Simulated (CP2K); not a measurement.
# Single-point calculation of KI

- system: KI (Fm-3m, 2 atoms in the cell)
- method: with the settings of its input (CP2K 2026.2)

The structure derives from an entry of the Crystallography Open Database. The geometry comes from this level: r2SCAN. It belongs to a series of runs on one base structure; here: XC_FUNCTIONAL = OLYP.

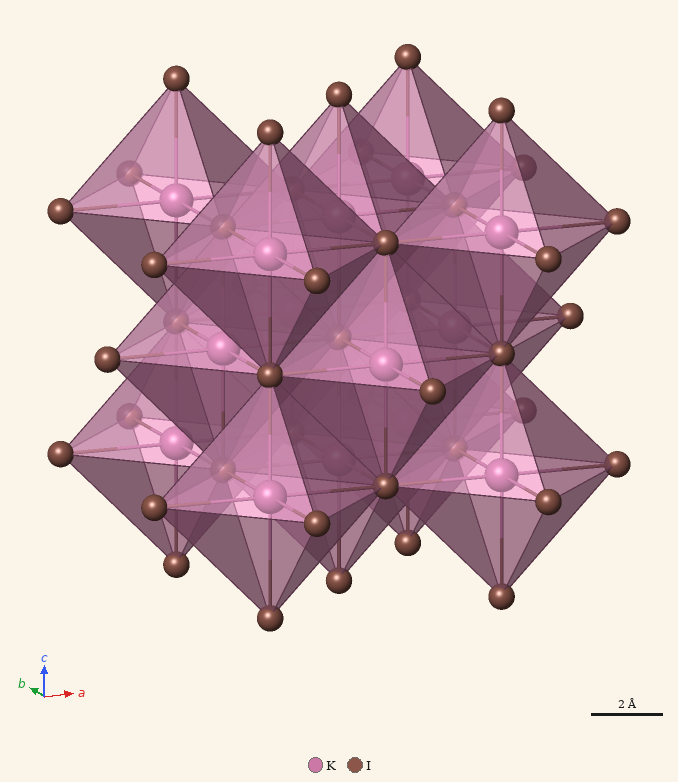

The structure (polyhedral view of the cell 4 times as large as that of the calculation, set on its symmetry axes, seen slightly off an axis; polyhedra are completed across the faces of the cell).

## The input
```
&GLOBAL
 PROJECT run
 RUN_TYPE ENERGY_FORCE
 PRINT_LEVEL LOW
&END GLOBAL
&FORCE_EVAL
 METHOD QS
 STRESS_TENSOR ANALYTICAL
 &DFT
  BASIS_SET_FILE_NAME BASIS_MOLOPT
  POTENTIAL_FILE_NAME GTH_POTENTIALS
  &QS
   EXTRAPOLATION USE_GUESS
  &END QS
  &MGRID
   CUTOFF 500
   REL_CUTOFF 50
  &END MGRID
  &XC
   &XC_FUNCTIONAL OLYP
   &END XC_FUNCTIONAL
  &END XC
  &KPOINTS
   SCHEME MONKHORST-PACK 5 5 5
   SYMMETRY F
   FULL_GRID F
  &END KPOINTS
  &SCF
   ADDED_MOS 8
   EPS_SCF 1e-6
   MAX_SCF 80
   &DIAGONALIZATION
   &END DIAGONALIZATION
   &MIXING
    METHOD BROYDEN_MIXING
    ALPHA 0.3
   &END MIXING
   &SMEAR
    METHOD FERMI_DIRAC
    ELECTRONIC_TEMPERATURE [K] 232
   &END SMEAR
   &PRINT
    &ITERATION_INFO
    &END ITERATION_INFO
   &END PRINT
  &END SCF
  &PRINT
   &BAND_STRUCTURE
    FILE_NAME bands.bs
    ADDED_MOS 6
    &KPOINT_SET
     UNITS B_VECTOR
     SPECIAL_POINT 0.00000000 0.00000000 0.00000000
     NPOINTS 0
    &END KPOINT_SET
    &KPOINT_SET
     UNITS B_VECTOR
     SPECIAL_POINT 0.50000000 0.00000000 0.50000000
     NPOINTS 0
    &END KPOINT_SET
    &KPOINT_SET
     UNITS B_VECTOR
     SPECIAL_POINT 0.62500000 0.25000000 0.62500000
     NPOINTS 0
    &END KPOINT_SET
    &KPOINT_SET
     UNITS B_VECTOR
     SPECIAL_POINT 0.37500000 0.37500000 0.75000000
     NPOINTS 0
    &END KPOINT_SET
    &KPOINT_SET
     UNITS B_VECTOR
     SPECIAL_POINT 0.50000000 0.50000000 0.50000000
     NPOINTS 0
    &END KPOINT_SET
    &KPOINT_SET
     UNITS B_VECTOR
     SPECIAL_POINT 0.50000000 0.25000000 0.75000000
     NPOINTS 0
    &END KPOINT_SET
   &END BAND_STRUCTURE
  &END PRINT
 &END DFT
 &SUBSYS
  &CELL
   A 5.01277350 0.00000000 0.00000000
   B 2.50638675 4.34118920 0.00000000
   C 2.50638675 1.44706307 4.09291243
  &END CELL
  &COORD
   SCALED
   K -0.00000000 0.00000000 -0.00000000
   I 0.50000000 0.50000000 0.50000000
  &END COORD
  &KIND K
   BASIS_SET DZVP-MOLOPT-SR-GTH
   POTENTIAL GTH-PBE
  &END KIND
  &KIND I
   BASIS_SET DZVP-MOLOPT-SR-GTH
   POTENTIAL GTH-PBE
  &END KIND
 &END SUBSYS
 &PRINT
  &STRESS_TENSOR
  &END STRESS_TENSOR
  &FORCES
  &END FORCES
 &END PRINT
&END FORCE_EVAL
```

Machine: 2 threads of Arm Neoverse V1, 24 GiB of memory available, shared host.

Run as:
```bash
cp2k.psmp -i run.inp
```

## The program's output
```
s5e4ld

 CP2K| version string:                                       CP2K version 2026.2
 CP2K|            -lib tblite libvori libbqb
 CP2K| Input file name                                                   run.inp

 GLOBAL| Force Environment number                                              1
 GLOBAL| Cholesky decomposition library                                ScaLAPACK
 GLOBAL| Direct generalized diagonalization requested                          F
 GLOBAL| Matrix multiplication library                                 ScaLAPACK

 GENERATE|  Preliminary Number of Bonds generated:                             0
 GENERATE|  Achieved consistency in connectivity generation.

 *******************************************************************************
 *******************************************************************************
 **                                                                           **
 **     #####                         ##              ##                      **
 **    ##   ##            ##          ##              ##                      **
 **   ##     ##                       ##            ######                    **
 **   ##     ##  ##   ##  ##   #####  ##  ##   ####   ##    #####    #####    **
 **   ##     ##  ##   ##  ##  ##      ## ##   ##      ##   ##   ##  ##   ##   **
 **   ##  ## ##  ##   ##  ##  ##      ####     ###    ##   ######   ######    **
 **    ##  ###   ##   ##  ##  ##      ## ##      ##   ##   ##       ##        **
 **     #######   #####   ##   #####  ##  ##  ####    ##    #####   ##        **
 **           ##                                                    ##        **
 **                                                                           **
 **                                                ... make the atoms dance   **
 **                                                                           **
 **                      J. Chem. Phys. 152, 194103 (2020)                    **
 **                                                                           **
 *******************************************************************************

 TOTAL NUMBERS AND MAXIMUM NUMBERS

  Total number of            - Atomic kinds:                                   2
                             - Atoms:                                          2
                             - Shell sets:                                     2
                             - Shells:                                        11
                             - Primitive Cartesian functions:                 11
                             - Cartesian basis functions:                     29
                             - Spherical basis functions:                     27

  Maximum angular momentum of- Orbital basis functions:                        2
                             - Local part of the GTH pseudopotential:          2
                             - Non-local part of the GTH pseudopotential:      4

 SCF PARAMETERS         Density guess:                                    ATOMIC
                        --------------------------------------------------------
                        max_scf:                                              80
                        max_scf_history:                                       0
                        max_diis:                                              4
                        --------------------------------------------------------
                        eps_scf:                                        1.00E-06
                        eps_scf_history:                                0.00E+00
                        eps_diis:                                       1.00E-01
                        eps_eigval:                                     1.00E-05
                        --------------------------------------------------------
                        level_shift [a.u.]:                             0.000000
                        added MOs                                         8    0
                        --------------------------------------------------------
                        Mixing method:                            BROYDEN_MIXING
                                                charge density mixing in g-space
                        --------------------------------------------------------
                        Smear method:                                FERMI_DIRAC
                        Electronic temperature [K]:                        232.0
                        Electronic temperature [a.u.]:                  7.35E-04
                        Accuracy threshold:                             1.00E-10
                        --------------------------------------------------------
                        No outer SCF

 Extrapolation method: initial_guess

 Number of electrons:                                                         16
 Number of occupied orbitals:                                                  8
 Number of molecular orbitals:                                                16

 Number of orbital functions:                                                 27
 Number of independent orbital functions:                                     27

 SCF WAVEFUNCTION OPTIMIZATION

  ------------------------------------------------------------------------------
     1 NoMix/Diag. 0.30E+00    0.5     0.97184447       -39.8245820447 -3.98E+01
     2 Broy./Diag. 0.30E+00    0.7     0.04162230       -39.4621828230  3.62E-01
     3 Broy./Diag. 0.30E+00    0.7     0.06860233       -39.7333142336 -2.71E-01
     4 Broy./Diag. 0.30E+00    0.7     0.01124465       -39.8527991758 -1.19E-01
     5 Broy./Diag. 0.30E+00    0.7     0.00343318       -39.8539775573 -1.18E-03
     6 Broy./Diag. 0.30E+00    0.7     0.00047698       -39.8508680312  3.11E-03
     7 Broy./Diag. 0.30E+00    0.7     0.00015271       -39.8489954391  1.87E-03
     8 Broy./Diag. 0.30E+00    0.7     0.00004374       -39.8489096237  8.58E-05
     9 Broy./Diag. 0.30E+00    0.7     0.00000904       -39.8489699880 -6.04E-05
    10 Broy./Diag. 0.30E+00    0.7     0.00000316       -39.8489832177 -1.32E-05
    11 Broy./Diag. 0.30E+00    0.7     0.00000023       -39.8489852137 -2.00E-06

  *** SCF run converged in    11 steps ***

  Electronic density on regular grids:        -16.0000000000       -0.0000000000
  Core density on regular grids:               15.9999999979       -0.0000000021
  Total charge density on r-space grids:       -0.0000000021
  Total charge density g-space grids:          -0.0000000021

  Overlap energy of the core charge distribution:               0.00000000000000
  Self energy of the core charge distribution:                -81.80748961442467
  Core Hamiltonian energy:                                     18.66468901373565
  Hartree energy:                                              29.99607473348926
  Exchange-correlation energy:                                 -6.70225934653913
  Electronic entropic energy:                                  -0.00000000000000
  Fermi energy:                                                 0.06997073325250

  Total energy:                                               -39.84898521373889
  Total energy (extrapolated to T->0):                        -39.84898521373889

 KPOINTS| Band Structure Calculation
 KPOINTS| Number of k-point sets                                               6
 KPOINTS| Number of added MOs/bands                                            6
 KPOINTS| Number of k-points in set    1                                       1
 KPOINTS| In units of b-vector [2pi/Bohr]
 KPOINTS| Special point     1 not specifi     0.000000     0.000000     0.000000
 KPOINTS| Time for k-point line                                            0.003
 KPOINTS| Number of k-points in set    2                                       1
 KPOINTS| In units of b-vector [2pi/Bohr]
 KPOINTS| Special point     1 not specifi     0.500000     0.000000     0.500000
 KPOINTS| Time for k-point line                                            0.003
 KPOINTS| Number of k-points in set    3                                       1
 KPOINTS| In units of b-vector [2pi/Bohr]
 KPOINTS| Special point     1 not specifi     0.625000     0.250000     0.625000
 KPOINTS| Time for k-point line                                            0.003
 KPOINTS| Number of k-points in set    4                                       1
 KPOINTS| In units of b-vector [2pi/Bohr]
 KPOINTS| Special point     1 not specifi     0.375000     0.375000     0.750000
 KPOINTS| Time for k-point line                                            0.003
 KPOINTS| Number of k-points in set    5                                       1
 KPOINTS| In units of b-vector [2pi/Bohr]
 KPOINTS| Special point     1 not specifi     0.500000     0.500000     0.500000
 KPOINTS| Time for k-point line                                            0.003
 KPOINTS| Number of k-points in set    6                                       1
 KPOINTS| In units of b-vector [2pi/Bohr]
 KPOINTS| Special point     1 not specifi     0.500000     0.250000     0.750000
 KPOINTS| Time for k-point line                                            0.003

 ENERGY| Total FORCE_EVAL ( QS ) energy [hartree]            -39.848985155779303

 FORCES| Atomic forces [hartree/bohr]
 FORCES|   Atom     x               y               z               |f|
 FORCES|      1  3.72381371E-14  1.87503863E-14  3.04249692E-15   4.18032610E-14
 FORCES|      2  1.21016118E-14  3.27556113E-15  8.58179987E-15   1.51929457E-14
 FORCES| Sum     4.93397489E-14  2.20259475E-14  1.16242968E-14
 FORCES| Total atomic force                                       5.52691366E-14

 STRESS| Analytical stress tensor [bar]
 STRESS|                        x                   y                   z
 STRESS|      x        2.45011897914E+04  -6.25372306962E-01  -4.42205000565E-01
 STRESS|      y       -6.25372306962E-01   2.45019301889E+04  -2.55255944217E-01
 STRESS|      z       -4.42205000565E-01  -2.55255944217E-01   2.45021106410E+04
 STRESS| 1/3 Trace                                             2.45017435404E+04
 STRESS| Determinant                                           1.47092648820E+13

 STRESS| Eigenvectors and eigenvalues of the analytical stress tensor [bar]
 STRESS|                        1                   2                   3
 STRESS| Eigenvalues   2.45006542582E+04   2.45022852151E+04   2.45022911479E+04
 STRESS|      x           0.819539385351     -0.573020816450      0.001529631920
 STRESS|      y           0.467867283942      0.667601905565     -0.579144110134
 STRESS|      z           0.330840445646      0.475347072780      0.815223748380
```

## Results in brief

| quantity | value |
| --- | --- |
| outcome | converged |
| space group (tolerance 0.01 Å) | Fm-3m (225) |
| electrons treated | 16 |
| free energy | −1084.3461 eV |
| band gap | 4.60 eV |
| pressure | 2.45 GPa |
| largest force (length of the vector) | under 0.001 eV/Å |
| wall time | 9.7 s (CPU time 17 s) |
| peak memory | 0.36 GiB |

## Notes

Settings noted for this run: XC_FUNCTIONAL = OLYP.
